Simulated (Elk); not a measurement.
Given this structure:

```yaml
crystal:
  lattice:
    - [2.55182, 0.00000, 0.00000]
    - [0.00000, 2.55182, 0.00000]
    - [0.00000, 0.00000, 3.39446]
  atoms:
    - { symbol: Ni, position: [0.00000, 0.00000, 0.00000] }
    - { symbol: Ni, position: [0.50000, 0.50000, 0.50000] }
```

Give a crystallographic description of this input.

Answer. The element is nickel. The structure has I4/mmm (No. 139) symmetry and a body-centred tetragonal lattice. The cell holds two atoms. Ni bonds to twelve Ni in a cuboctahedral arrangement at 2.48 to 2.55 Å. The bonds build a three-dimensional framework.

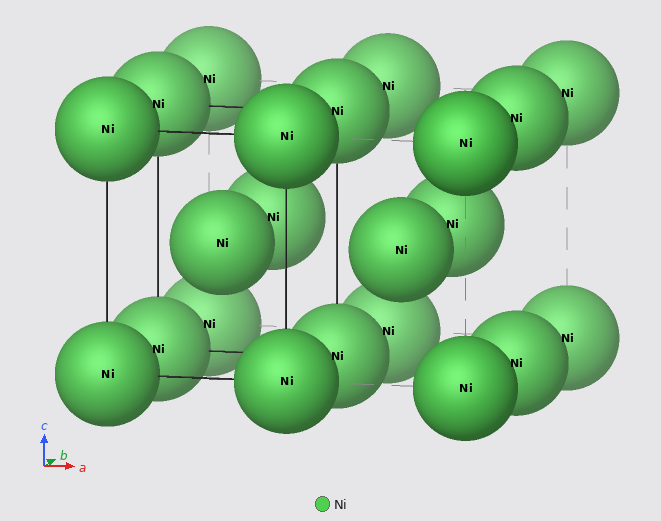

The figure gives a spheres-only picture of the atoms, viewed slightly off an axis. 2×2×1 cells are drawn; the solid outline is the conventional unit cell. Colours: nickel green.

Its origin is a structure as deposited in the Crystallography Open Database. The cell was then strained or its atoms displaced on purpose. A calculation with Elk used it as input.

The Elk run behind this took 4.4 min of wall time on one thread (processor not recorded). Launch command: `OMP_NUM_THREADS=1 elk`.
